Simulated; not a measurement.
```yaml
crystal:
  lattice:
    - [3.84142, -3.84147, 0.00000]
    - [3.84142, 3.84147, 0.00000]
    - [0.00000, 0.00000, 5.43272]
  atoms:
    - { symbol: Ca, position: [0.50000, 0.00000, 0.00000] }
    - { symbol: Ca, position: [0.00000, 0.00000, 0.50000] }
    - { symbol: Ca, position: [0.00000, 0.50000, 0.00000] }
    - { symbol: Ca, position: [0.50000, 0.50000, 0.50000] }
    - { symbol: H, position: [0.25000, 0.25000, 0.25000] }
    - { symbol: H, position: [0.75000, 0.25000, 0.75000] }
    - { symbol: H, position: [0.75000, 0.75000, 0.25000] }
    - { symbol: H, position: [0.25000, 0.75000, 0.75000] }
    - { symbol: H, position: [0.75000, 0.25000, 0.25000] }
    - { symbol: H, position: [0.25000, 0.25000, 0.75000] }
    - { symbol: H, position: [0.25000, 0.75000, 0.25000] }
    - { symbol: H, position: [0.75000, 0.75000, 0.75000] }
```

Space group Fm-3m; a cell that goes back to a database of computed crystals (as listed there, or changed since), not necessarily the ambient phase.

The calculation used DFT PBE, scalar-relativistic, plane waves, PAW.

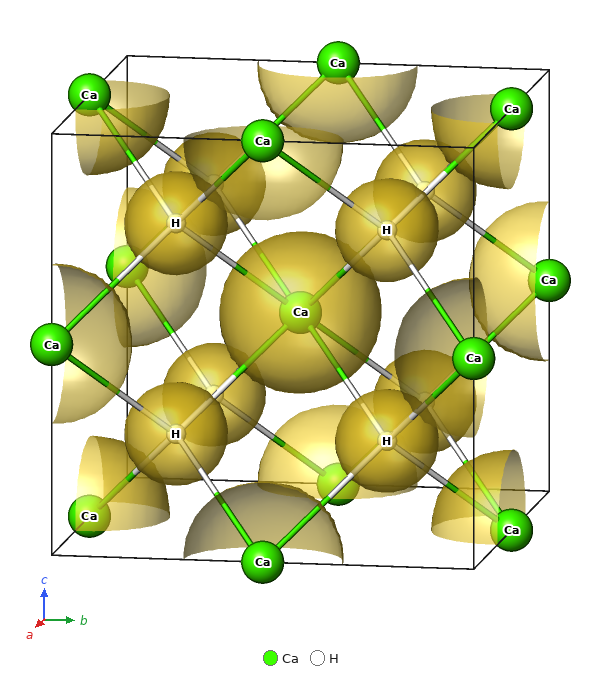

CaH₂. Isosurface of the valence charge density (pseudo) at 0.3 e/Å³ (yellow), seen slightly off an axis. Sticks mark near contacts.

Core electrons are frozen (PAW), and the valence fields are smoothed inside the atomic spheres.

Q: Which contacts does the surface bridge?

A: At this value the density breaks into separate islands; it holds about 75 % of the electrons treated as valence (semicore included). It bridges none of the near contacts. It is pinched off along the shortest Ca–H (2.35 Å) contacts. On the grid the lowest density along these lines, outside the cores, is 0.16 e/Å³ (Ca–H, 2.35 Å).

The PBE cell relaxation behind this (3 atoms in its input) needed 6.3 s of wall time on 2 threads of Arm Neoverse V2, with a peak memory of 0.41 GiB. Command: `dft run input.yaml --threads 2 --pin off --max-ram 5120MiB --backend cpu --events-out ev --progress --plain --runs-dir out`. The host was shared, so the time is rough. The program was a development build.
